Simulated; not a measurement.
Given this structure:

```
CELL_PARAMETERS angstrom
2.72003 -0.06800 0.00000
-1.41890 2.38961 0.00000
0.00000 0.00000 4.29677
ATOMIC_POSITIONS crystal
Ru 0.33333 0.66667 0.25000
Ru 0.66667 0.33333 0.75000
```

Q: Work out the structure from the coordinates.

A: The element is ruthenium. Strictly the space group is P2_1/m (No. 11, within 0.01 Å). It is a distorted form of a primitive hexagonal structure, space group P6_3/mmc (No. 194) within 0.25 Å: hexagonal close-packed (Mg type). The cell holds two atoms. The neighbours of Ru are twelve Ru in an anticuboctahedral arrangement at 2.64 to 2.78 Å. The bonds build a three-dimensional framework.

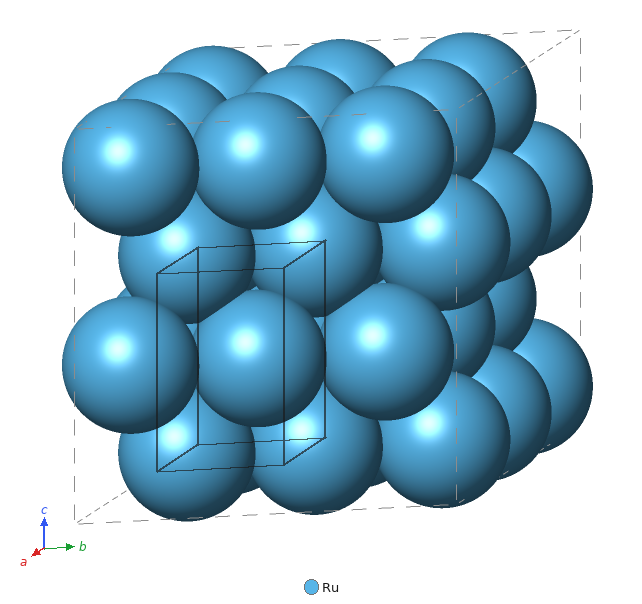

The image is a space-filling drawing of a crystal, viewed slightly off an axis. The picture spans 3×3×2 cells, one unit cell being drawn with solid lines.

The structure comes from a structure as deposited in the Crystallography Open Database. The cell was then strained or its atoms displaced on purpose. It was run through an electronic-structure code as a DFT input.

Time and hardware: the PBE single point behind this (2 atoms in its input) took 2 min of wall time on one thread of Intel Xeon at 2.5 GHz (Skylake/Cascade Lake), with a peak memory of 1.2 GiB. The host was shared, so the time is rough. The program was a development build.
